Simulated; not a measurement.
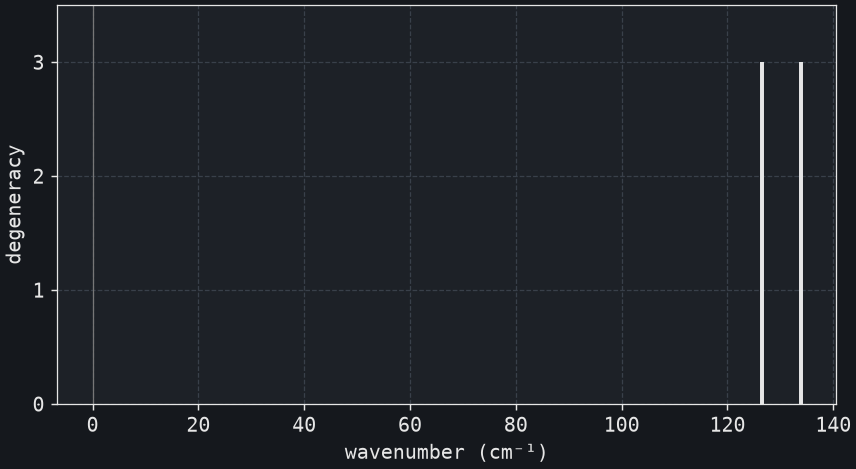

Computed with an electronic-structure code: harmonic phonon frequencies at the zone centre with atoms at rest in the given cell, without the long-range term of polar modes, the three translations left out, imaginary frequencies are negative; plane waves with PAW datasets, Γ-centred k mesh. Level: LDA, no spin polarisation.

wave cutoff 420 eV; k mesh 12×12×12; occupations Fermi–Dirac; smearing width 0.15 eV; pressure 2 GPa; phonon method linear response.

Starting cell:
```xyz
3
Lattice="0.0000 3.2083 3.2083 3.2083 0.0000 3.2083 3.2083 3.2083 0.0000" Properties=species:S:1:pos:R:3 pbc="T T T"
In    1.6042    1.6042    1.6042
In    4.8125    4.8125    4.8125
Au    0.0000    0.0000    0.0000
```

Zone-centre optical phonon frequencies (the three acoustic modes are left out) for In₂Au, space group Fm-3m (No. 225).

No frequency is imaginary, so the structure is stable to these displacements (zone-boundary modes weren't tested here). The highest mode lies at 133.9 cm⁻¹. The optical modes lie at 126.6 (×3), 133.9 (×3) cm⁻¹.

Limits of the calculation: metal sensitive to the k mesh.

The LDA phonon run behind this took 77 s on one thread of Arm Neoverse V2, with a peak memory of 1.1 GiB. Command: `dft run input.yaml --threads 1 --pin off --max-ram 3072MiB --backend cpu --events-out ev --progress --plain --runs-dir out`. The host was shared with other jobs. The program was a development build.
